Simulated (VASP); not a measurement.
# Geometry relaxation, with input and output: CaHBr (part 2 of 4)

CaHBr (P4/nmm, 6 atoms in the cell); Kohn-Sham DFT of a periodic cell, LDA, VASP PAW LDA potentials, recommended, no spin polarisation (VASP 6.6.1); cutoff 600 eV, 6×6×4 k-mesh, Gaussian smearing of 0.02 eV. The structure derives from an entry of the Crystallography Open Database.

Geometry of the input (Å; fractional positions):
```
3.8580  0.0000  0.0000
0.0000  3.8580  0.0000
0.0000  0.0000  7.9110
Br 0.5000  0.0000  0.3300
Br 0.0000  0.5000  0.6700
Ca 0.5000  0.0000  0.8600
Ca 0.0000  0.5000  0.1400
H  0.5000  0.5000  0.0000
H  0.0000  0.0000  0.0000
```

OSZICAR, continued:
```
DAV:   7    -0.241877315973E+02    0.87603E-08   -0.60552E-07  1650   0.615E-03
  17 F= -.24187732E+02 E0= -.24187732E+02  d E =-.100442E-02
       N       E                     dE             d eps       ncg     rms          rms(c)
DAV:   1    -0.241966335323E+02   -0.89019E-02   -0.20337E+00  1320   0.113E+01    0.717E-01
DAV:   2    -0.241925993764E+02    0.40342E-02   -0.59619E-02  1500   0.221E+00    0.383E-01
DAV:   3    -0.241888407062E+02    0.37587E-02   -0.42735E-03  1674   0.525E-01    0.149E-01
DAV:   4    -0.241883817001E+02    0.45901E-03   -0.14299E-03  1884   0.258E-01    0.291E-02
DAV:   5    -0.241883752908E+02    0.64093E-05   -0.12055E-04  1726   0.792E-02    0.172E-02
DAV:   6    -0.241883753837E+02   -0.92874E-07   -0.10847E-05  1686   0.210E-02    0.623E-03
DAV:   7    -0.241883753553E+02    0.28336E-07   -0.19988E-06  2094   0.108E-02    0.180E-03
DAV:   8    -0.241883753463E+02    0.90972E-08   -0.11312E-07  1138   0.283E-03
  18 F= -.24188375E+02 E0= -.24188375E+02  d E =-.164816E-02
       N       E                     dE             d eps       ncg     rms          rms(c)
DAV:   1    -0.241883846544E+02   -0.92991E-05   -0.20115E-03  1320   0.355E-01    0.229E-02
DAV:   2    -0.241883804698E+02    0.41846E-05   -0.59110E-05  1512   0.697E-02    0.121E-02
DAV:   3    -0.241883767403E+02    0.37295E-05   -0.42992E-06  1722   0.165E-02    0.476E-03
DAV:   4    -0.241883762634E+02    0.47696E-06   -0.14250E-06  1840   0.810E-03    0.899E-04
DAV:   5    -0.241883762561E+02    0.72123E-08   -0.11003E-07  1090   0.255E-03
  19 F= -.24188376E+02 E0= -.24188376E+02  d E =-.164907E-02
       N       E                     dE             d eps       ncg     rms          rms(c)
DAV:   1    -0.241886002690E+02   -0.22401E-03   -0.13390E-02  1320   0.942E-01    0.795E-02
DAV:   2    -0.241884729769E+02    0.12729E-03   -0.69006E-04  1786   0.215E-01    0.420E-02
DAV:   3    -0.241884241136E+02    0.48863E-04   -0.18162E-04  1910   0.982E-02    0.100E-02
DAV:   4    -0.241884251408E+02   -0.10273E-05   -0.15900E-05  2082   0.218E-02    0.632E-03
DAV:   5    -0.241884257823E+02   -0.64146E-06   -0.24612E-06  2310   0.659E-03    0.313E-03
DAV:   6    -0.241884259920E+02   -0.20970E-06   -0.28158E-07  1388   0.368E-03    0.898E-04
DAV:   7    -0.241884260202E+02   -0.28217E-07   -0.83110E-08   864   0.186E-03
  20 F= -.24188426E+02 E0= -.24188426E+02  d E =-.497641E-04
       N       E                     dE             d eps       ncg     rms          rms(c)
DAV:   1    -0.241884353362E+02   -0.93442E-05   -0.59390E-04  1320   0.199E-01    0.167E-02
DAV:   2    -0.241884296613E+02    0.56749E-05   -0.29876E-05  1756   0.450E-02    0.868E-03
DAV:   3    -0.241884275602E+02    0.21011E-05   -0.80847E-06  1972   0.206E-02    0.211E-03
DAV:   4    -0.241884276014E+02   -0.41262E-07   -0.60430E-07  1766   0.444E-03
  21 F= -.24188428E+02 E0= -.24188428E+02  d E =-.513453E-04
```

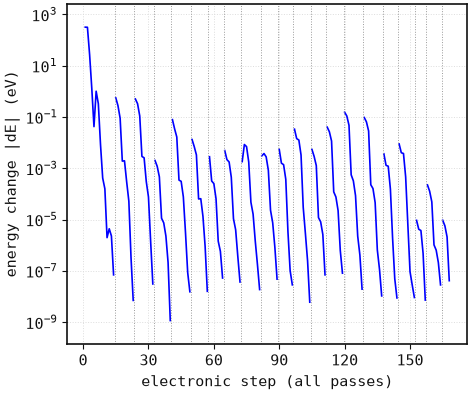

Convergence of the self-consistent field: energy change |dE| against the electronic step. Each stretch between dotted lines is the SCF of one geometry step of a relaxation. The 21 ionic steps take 4 to 14 electronic steps each. The density is held fixed in the first few steps, and dE rises again when its update begins.

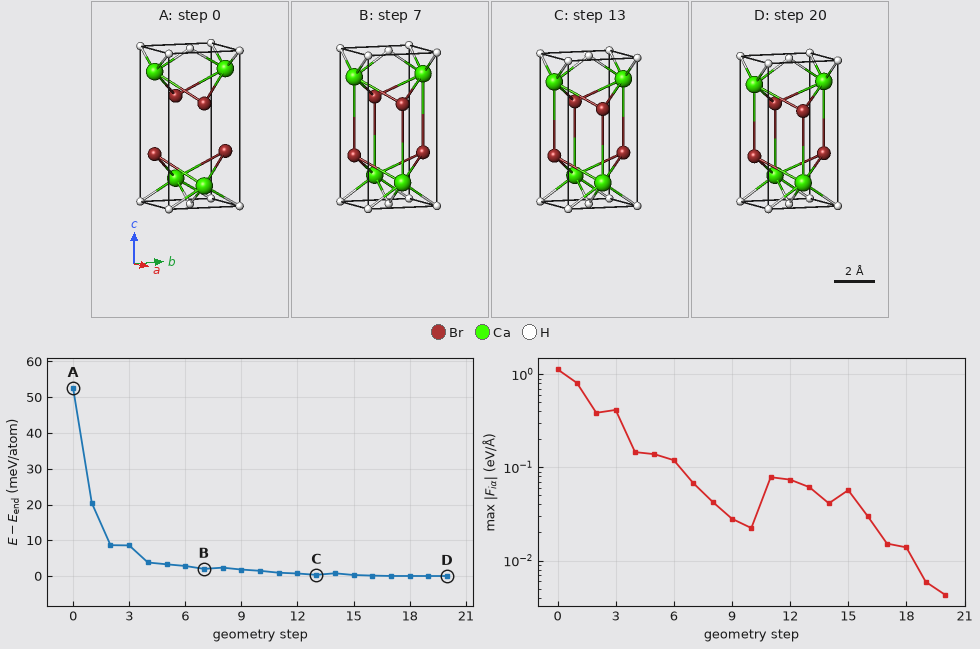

Frames of the relaxation (ball-and-stick view of the cell of the calculation, seen slightly off an axis) above the curves, on which the letters mark them (steps are counted from 0).

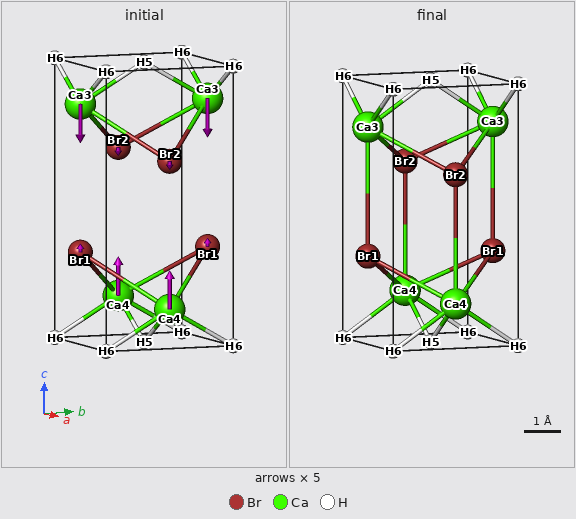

Before (left) and after (right) the relaxation, at one scale (ball-and-stick view of the cell of the calculation, seen slightly off an axis). The pink arrows give the displacements (without the part carried along by the change of the cell), magnified 5 times. Over 20 geometry steps the energy falls by 52.6 meV per atom. The largest force component goes from 1.1 to 0.0043 eV/Å. The largest moves relative to the cell, 0.22 Å, are those of Ca3 and Ca4. By element the largest moves are Ca 0.22 Å, Br 0.05 Å. H stays in place. The volume changes by −9.7 %, with a = b 3.858 → 3.788 Å (−1.8 %), c 7.911 → 7.408 Å (−6.4 %). Among the contacts that change: Br1–Ca3 4.193 → 3.653 Å, Br1–Ca4 3.115 → 2.950 Å, Ca3–H5 2.224 → 2.275 Å. Among the angles that change: Ca4–Br1–Ca4 122.3° → 130.5°, Ca3–H6–Ca3 120.3° → 112.7°, Ca3–Br1–Ca4 61.1° → 65.3°. The space group stays P4/nmm (No. 129). (Atoms are counted from 1 in the order of the input.)

Parts of OUTCAR:
```
EDIFF = 1E-7
   EDIFFG = -0.005
   ENCUT = 600
   IBRION = 2
   ISIF = 3
   ISMEAR = 0
   LASPH = T
   LREAL = F
   NELM = 60
   NSW = 40
   PREC = Accurate

 ion  position               nearest neighbor table
   1  0.500  0.000  0.330-
   2  0.000  0.500  0.670-
   3  0.500  0.000  0.860-
   4  0.000  0.500  0.140-
   5  0.500  0.500  0.000-
   6  0.000  0.000  0.000-

  LATTYP: Found a simple tetragonal cell.
 ALAT       =     3.8580000000
 C/A-ratio  =     2.0505443235

  Lattice vectors:

 A1 = (   3.8580000000,   0.0000000000,   0.0000000000)
 A2 = (   0.0000000000,   3.8580000000,   0.0000000000)
 A3 = (   0.0000000000,   0.0000000000,   7.9110000000)

Analysis of symmetry for initial positions (statically):
=====================================================================
 Subroutine PRICEL returns:
 Original cell was already a primitive cell.

 Routine SETGRP: Setting up the symmetry group for a
 simple tetragonal supercell.

 Subroutine GETGRP returns: Found 16 space group operations
 (whereof  8 operations were pure point group operations)
 out of a pool of 16 trial point group operations.

The static configuration has the point symmetry D_2d.
 The point group associated with its full space group is D_4h.

Analysis of symmetry for dynamics (positions and initial velocities):
=====================================================================
 Subroutine PRICEL returns:
 Original cell was already a primitive cell.

 Routine SETGRP: Setting up the symmetry group for a
 simple tetragonal supercell.

 Subroutine GETGRP returns: Found 16 space group operations
 (whereof  8 operations were pure point group operations)
 out of a pool of 16 trial point group operations.

The dynamic configuration has the point symmetry D_2d.
 The point group associated with its full space group is D_4h.

 Subroutine INISYM returns: Found 16 space group operations
 (whereof  8 operations are pure point group operations),
 and found     1 'primitive' translations

----------------------------------------------------------------------------------------

                                     Primitive cell

  volume of cell :     117.7486

  direct lattice vectors                    reciprocal lattice vectors
     3.858000000  0.000000000  0.000000000     0.259201659  0.000000000  0.000000000
     0.000000000  3.858000000  0.000000000     0.000000000  0.259201659  0.000000000
     0.000000000  0.000000000  7.911000000     0.000000000  0.000000000  0.126406270

  length of vectors
     3.858000000  3.858000000  7.911000000     0.259201659  0.259201659  0.126406270

  position of ions in fractional coordinates (direct lattice)
     0.500000000  0.000000000  0.330000000
     0.000000000  0.500000000  0.670000000
     0.500000000  0.000000000  0.860000000
     0.000000000  0.500000000  0.140000000
     0.500000000  0.500000000  0.000000000
     0.000000000  0.000000000  0.000000000

  ion indices of the primitive-cell ions
   primitive index   ion index
                 1           1
                 2           2
                 3           3
                 4           4
                 5           5
                 6           6

----------------------------------------------------------------------------------------

 KPOINTS: k-points

Automatic generation of k-mesh.
 Grid dimensions read from file:
 generate k-points for:    6    6    4

 Generating k-lattice:

  Cartesian coordinates                     Fractional coordinates (reciprocal lattice)
     0.043200276  0.000000000  0.000000000     0.166666667  0.000000000  0.000000000
     0.000000000  0.043200276  0.000000000     0.000000000  0.166666667  0.000000000
     0.000000000  0.000000000  0.031601567     0.000000000  0.000000000  0.250000000

  Length of vectors
     0.043200276  0.043200276  0.031601567

  Shift w.r.t. Gamma in fractional coordinates (k-lattice)
     0.000000000  0.000000000  0.000000000

 Subroutine IBZKPT returns following result:
 ===========================================

 Found     30 irreducible k-points:

 Following reciprocal coordinates:
            Coordinates               Weight
  0.000000  0.000000  0.000000      1.000000
  0.166667  0.000000  0.000000      4.000000
  0.333333  0.000000  0.000000      4.000000
  0.500000  0.000000  0.000000      2.000000
  0.166667  0.166667  0.000000      4.000000
  0.333333  0.166667  0.000000      8.000000
  0.500000  0.166667  0.000000      4.000000
  0.333333  0.333333  0.000000      4.000000
  0.500000  0.333333  0.000000      4.000000
  0.500000  0.500000  0.000000      1.000000
  0.000000  0.000000  0.250000      2.000000
  0.166667  0.000000  0.250000      8.000000
  0.333333  0.000000  0.250000      8.000000
  0.500000  0.000000  0.250000      4.000000
  0.166667  0.166667  0.250000      8.000000
  0.333333  0.166667  0.250000     16.000000
  0.500000  0.166667  0.250000      8.000000
  0.333333  0.333333  0.250000      8.000000
  0.500000  0.333333  0.250000      8.000000
  0.500000  0.500000  0.250000      2.000000
  0.000000  0.000000  0.500000      1.000000
  0.166667  0.000000  0.500000      4.000000
  0.333333  0.000000  0.500000      4.000000
  0.500000  0.000000  0.500000      2.000000
 [... further k-points ...]
   k-points           NKPTS =     30   k-points in BZ     NKDIM =     30   number of bands    NBANDS=     22
   number of dos      NEDOS =    301   number of ions     NIONS =      6
   total plane-waves  NPLWV =  65536
   dimension x,y,z NGX =    32 NGY =   32 NGZ =   64
   dimension x,y,z NGXF=    64 NGYF=   64 NGZF=  128
   ions per type =               2   2   2
   NGX,Y,Z   is equivalent  to a cutoff of  13.79, 13.79, 13.45 a.u.
   NGXF,Y,Z  is equivalent  to a cutoff of  27.58, 27.58, 26.90 a.u.
 SYSTEM =  unknown system
   PREC   = accura    normal or accurate (medium, high low for compatibility)
   ISTART =      0    job   : 0-new  1-cont  2-samecut
   ICHARG =      2    charge: 1-file 2-atom 10-const
   ISPIN  =      1    spin polarized calculation?
   LNONCOLLINEAR =      F non collinear calculations
   LSORBIT =      F    spin-orbit coupling
   LASPH  =      T    aspherical Exc in radial PAW
   ENCUT  =  600.0 eV  44.10 Ry    6.64 a.u.   7.71  7.71 15.80*2*pi/ulx,y,z
   NELM   =     60;   NELMIN=  2; NELMDL= -5     # of ELM steps
   EDIFF  = 0.1E-06   stopping-criterion for ELM
   LREAL  =      F    real-space projection
   EDIFFG = -.5E-02   stopping-criterion for IOM
   NSW    =     40    number of steps for IOM
   IBRION =      2    ionic relax: 0-MD 1-quasi-New 2-CG
   NFREE  =      1    steps in history (QN), initial steepest desc. (CG)
   ISIF   =      3    stress and relaxation
   ISYM   =      2    0-nonsym 1-usesym 2-fastsym
   POTIM  = 0.5000    time-step for ionic-motion
   TEBEG  =    0.0;   TEEND  =   0.0 temperature during run
   PSTRESS=    0.0 pullay stress
   NELECT =      36.0000    total number of electrons
   NUPDOWN=      -1.0000    fix difference up-down
   EMIN   =  10.00;   EMAX   =-10.00  energy-range for DOS
   EFERMI =   0.00;   METHOD = LEGACY
   ISMEAR =     0;   SIGMA  =   0.02  broadening in eV -4-tet -1-fermi 0-gaus
   EFERMI_NEDOS =   21; number of points for ismear=-14 and -15
   IALGO  =     38    algorithm
   IMIX   =      4    mixing-type and parameters
     AMIX     =   0.40;   BMIX     =  1.00
     AMIX_MAG =   1.60;   BMIX_MAG =  1.00
  volume/ion in A,a.u.               =      19.62       132.43
  Fermi-wavevector in a.u.,A,eV,Ry     =   1.102868  2.084119 16.549023  1.216319
  Thomas-Fermi vector in A             =   2.239318
   LORBIT       =      0    0 simple, 1 ext, 2 COOP (PROOUT), +10 PAW based schemes
   GGA     = CA    functional components
   LHFCALC =     F    Hartree Fock is set to
   AEXX    =    0.0000 exact exchange contribution
   IVDW    =     0    specifies the selected vdW correction
   LEPSILON=     F    determine dielectric tensor
   LRPA    =     F    only Hartree local field effects (RPA)
 conjugate gradient relaxation of ions
 non-spin polarized calculation
 Gauss-broadening in eV      SIGMA  =   0.02
  energy-cutoff  :      600.00
  volume of cell :      117.75
 maximum number of plane-waves:      3953
 NGX is ok and might be reduce to    32
   NGX = 15   NGY = 15   NGZ = 31

--------------------------------------- Ionic step        1  -------------------------------------------

 number of electron      36.0000003 magnetization

 Free energy of the ion-electron system (eV)
  ---------------------------------------------------
  ext. energy  EPLUGINS =         0.00000000
  ---------------------------------------------------
  free energy    TOTEN  =       -23.87308061 eV

  energy without entropy =      -23.87308061  energy(sigma->0) =      -23.87308061

------------------------ aborting loop because EDIFF is reached ----------------------------------------

  FORCE on cell =-STRESS in cart. coord.  units (eV):
  Direction    XX          YY          ZZ          XY          YZ          ZX
  --------------------------------------------------------------------------------------
  -------------------------------------------------------------------------------------
  Total       -1.9265580     -1.9265580     -1.5678424      0.0000000      0.0000000     -0.0000000
  in kB      -26.2142135    -26.2142135    -21.3332565      0.0000000      0.0000000     -0.0000000
  external PRESSURE =     -24.5872279 kB  Pullay stress =       0.0000000 kB

 VOLUME and BASIS-vectors are now :
 -----------------------------------------------------------------------------
  energy-cutoff  :      600.00
  volume of cell :      117.75
      direct lattice vectors                 reciprocal lattice vectors
     3.858000000  0.000000000  0.000000000     0.259201659  0.000000000  0.000000000
     0.000000000  3.858000000  0.000000000     0.000000000  0.259201659  0.000000000
     0.000000000  0.000000000  7.911000000     0.000000000  0.000000000  0.126406270

 POSITION                                       TOTAL-FORCE (eV/Angst)
 -----------------------------------------------------------------------------------
      1.92900      0.00000      2.61063         0.000000      0.000000     -0.677233
      0.00000      1.92900      5.30037        -0.000000     -0.000000      0.677233
      1.92900      0.00000      6.80346         0.000000      0.000000     -1.130361
      0.00000      1.92900      1.10754        -0.000000      0.000000      1.130361
      1.92900      1.92900      0.00000        -0.000000      0.000000      0.000000
      0.00000      0.00000      0.00000        -0.000000     -0.000000      0.000000
 -----------------------------------------------------------------------------------
    total drift:                                0.000000      0.000000      0.000000

  FREE ENERGIE OF THE ION-ELECTRON SYSTEM (eV)
  ---------------------------------------------------
  free  energy   TOTEN  =       -23.8730806101 eV

  energy  without entropy=      -23.8730806101  energy(sigma->0) =      -23.87308061

--------------------------------------- Ionic step        2  -------------------------------------------

 number of electron      35.9999993 magnetization

------------------------ aborting loop because EDIFF is reached ----------------------------------------
```

The LDA cell relaxation behind this (6 atoms in its input) took 7.6 min (wall time) on 2 MPI ranks of Intel Xeon Platinum 8488C (Sapphire Rapids). Command: `mpirun -np 2 vasp_std > vasp.out`. The host was shared with other jobs, which can slow a run.
